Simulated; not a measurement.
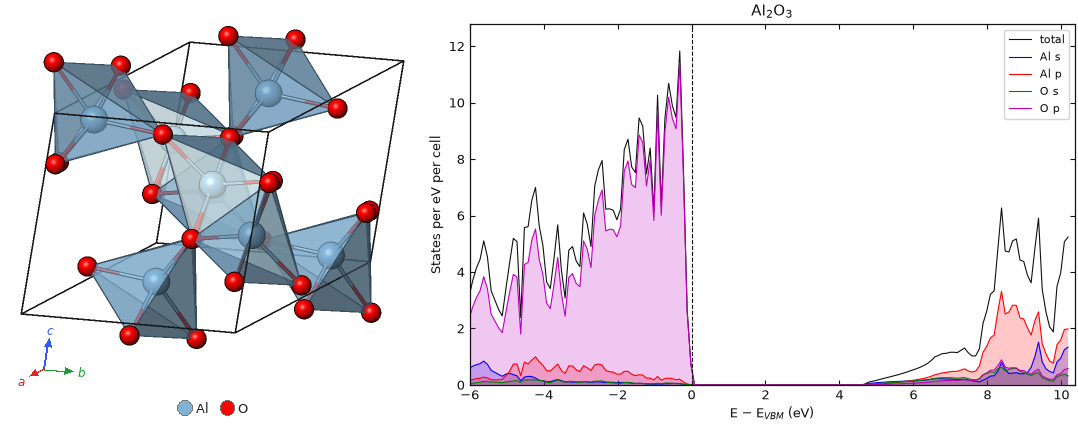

Density of states, beside the structure. Energies are counted from the top of the valence band. The partial curves are projected on Löwdin-orthogonalised atomic shells.

The input:

```yaml
crystal:
  lattice:
    - [4.4334771845, -2.8698963189, 0.0]
    - [4.4334771845, 2.8698963189, 0.0]
    - [-2.1885524425, 0.0, 4.657856567]
  atoms:
    - { symbol: Al, position: [0.742024, 0.927251, 0.418957] }
    - { symbol: Al, position: [0.257976, 0.072749, 0.581043] }
    - { symbol: Al, position: [0.927251, 0.742024, 0.918957] }
    - { symbol: Al, position: [0.072749, 0.257976, 0.081043] }
    - { symbol: O, position: [0.392686, 0.180622, 0.354953] }
    - { symbol: O, position: [0.957358, 0.042642, 0.25] }
    - { symbol: O, position: [0.819378, 0.607314, 0.145047] }
    - { symbol: O, position: [0.607314, 0.819378, 0.645047] }
    - { symbol: O, position: [0.042642, 0.957358, 0.75] }
    - { symbol: O, position: [0.180622, 0.392686, 0.854953] }
hamiltonian:
  xc: pbe
  pseudopotentials: { kind: paw }
kpoints:
  mp_grid: { grid: [6, 6, 6] }
scf:
  occupations: { method: fermi_dirac, width: 0.05 }
  n_extra_bands: 25
output:
  forces: true
  stress: true
  eigenvalues: true
  dos: { projected: true, de: 0.05, nscf_kmesh: { grid: [9, 9, 9] } }
```

System: Al2O3, space group C2/c (No. 15), 10 atoms in the primitive cell.

Method: PBE, built-in PAW, no spin polarisation, no spin-orbit coupling, 6×6×6 k mesh in the self-consistent step, 420 eV cutoff, Fermi-Dirac smearing of 0.05 eV.

Metal or insulator, going by the density of states?

There is a gap; over the k points computed it is 4.60 eV.

Which states form the top of the valence band?

By projected weight, the top eV of the valence band is O p almost alone.

The density of states comes from the program's own step for it, whose mesh and broadening can differ from those of the self-consistent step. LDA, GGA and most meta-GGA functionals understate gaps. The usual form of Al2O3 is corundum.

Time and hardware: the run behind this (10 atoms in its input) took 18 s of wall time on 4 threads of Arm Neoverse V2, with a peak memory of 0.76 GiB. Command: `dft run input.yaml --threads 4 --pin off --max-ram 11264MiB --backend cpu --events-out ev --progress --plain --runs-dir out`. The host was shared, so the time is rough. The program was a development build.
